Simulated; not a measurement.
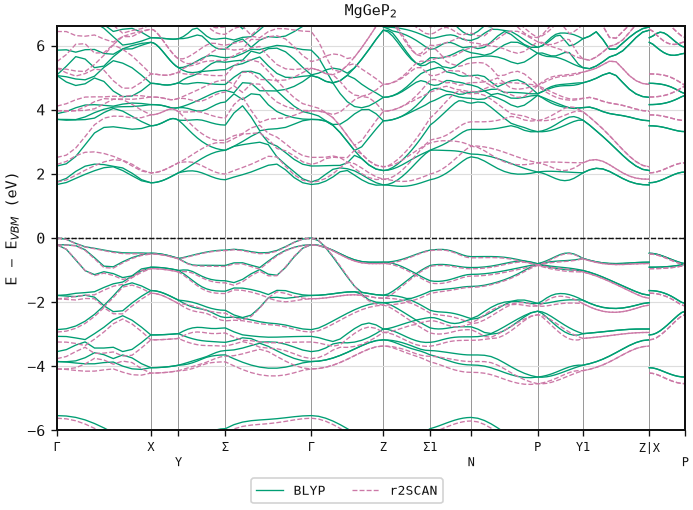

Band structures of chalcopyrite-type MgGeP2, space group I-42d (No. 122), 8 atoms in the primitive cell (a = 5.759 Å, c = 10.624 Å (tetragonal axes)), by two methods on the same cell. Each is counted from its own valence-band top.

### What changes from one method to the other?

BLYP gives a gap of 1.61 eV along the path and r2SCAN gives a gap of 1.74 eV along the path. Over the top 3 filled bands the two differ by 0.03 eV on average.

Settings. BLYP: built-in PAW, no spin polarisation, no spin-orbit coupling, 5×5×5 k mesh, 420 eV cutoff, Fermi-Dirac smearing of 0.05 eV. r2SCAN: built-in PAW, no spin polarisation, no spin-orbit coupling, 5×5×5 k mesh, 500 eV cutoff, Fermi-Dirac smearing of 0.05 eV.

In reduced coordinates of the cell that was run, X is (0, 0, 0.5), Y is (−0.147, 0.147, 0.5), Σ is (−0.323, 0.323, 0.323), Z is (0.5, 0.5, −0.5), Σ1 is (0.323, 0.677, −0.323), N is (0, 0.5, 0), P is (0.25, 0.25, 0.25) and Y1 is (0.5, 0.5, −0.147). The cell is at 5 GPa in BLYP and 0 GPa in r2SCAN. Spin-orbit coupling is left out, which matters for Ge. The PAW data sets were made with another functional. LDA, GGA and most meta-GGA functionals understate gaps. The cell comes from a database of computed structures, and whether it is the stable form of this composition wasn't checked.

Wall times with 8 atoms in the input: BLYP band structure, 6.8 s on 4 threads of Intel Xeon Platinum 8559C (Emerald Rapids); r2SCAN band structure, 46 s on 4 threads of Arm Neoverse V2. Launch command: `dft run input.yaml --threads 4 --pin off --max-ram 11264MiB --backend cpu --events-out ev --progress --plain --runs-dir out`. The times give a sense of scale, and aren't a controlled comparison. The hosts were shared, and the program was a development build.
